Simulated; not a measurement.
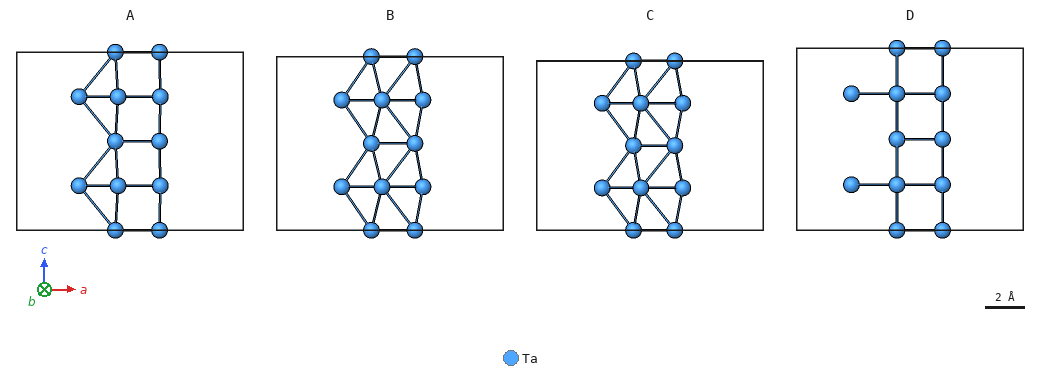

4 geometries from one relaxation of a wire of composition Ta, in shuffled order. Style: ball-and-stick. Shown: the 2 repeat of the cell, with the vacuum cut short, along the b axis.

Case: wire along [1 1 0], 7 atoms a period.

Theory: DFT PBE, scalar-relativistic, plane waves, PAW. (plane-wave cutoff 420 eV; k-point mesh 1 × 1 × 12; occupations gaussian; smearing width 0.05 eV; no spin polarisation; cell relaxed at fixed a, b, alpha, beta, gamma; force threshold 0.02 eV/Å; at most 45 steps)

**Put them in the order of the run, from the start to the converged end.**

D, A, B, C. They are steps 0, 2, 4, 14, at +3.582 eV per cell of the calculation, +0.393 eV per cell of the calculation, +78.8 meV per cell of the calculation relative to the last. After 12 accepted moves (14 points after the start) the energy has fallen by 3.582 eV per cell of the calculation. The largest force component goes from 4.7 to 0.0055 eV/Å. The line search rejected the trial step at point 5 of the run, counted from 0. At 1 point the geometry stayed and the basis and grid were re-selected for the new cell (energy shift of 1.7 meV per cell of the calculation at most each time). A Ta atom moves most relative to the centre of the atoms: 0.55 Å. Along the periodic axis the drawn cell goes c 9.387 → 8.728 Å (−7.0 %). Some distances before and after: Ta–Ta 3.319 → 2.715 Å, Ta–Ta 3.319 → 2.804 Å, Ta–Ta 2.874 → 2.640 Å, Ta–Ta 3.319 → 3.117 Å. New near contacts form, among them: Ta–Ta (3.32 → 2.71 Å). Among the angles between lasting bonds that change: Ta–Ta–Ta 180.0° → 162.7°, Ta–Ta–Ta 180.0° → 164.5°, Ta–Ta–Ta 70.5° → 81.9°. The run took 5.4 min on 4 threads of Intel(R) Xeon(R) Processor @ 2.50GHz (Skylake/Cascade Lake) (shared host), peak memory 1.3 GiB.

Limits of the set-up: the k-point mesh may be coarse for a cell with partly filled bands.
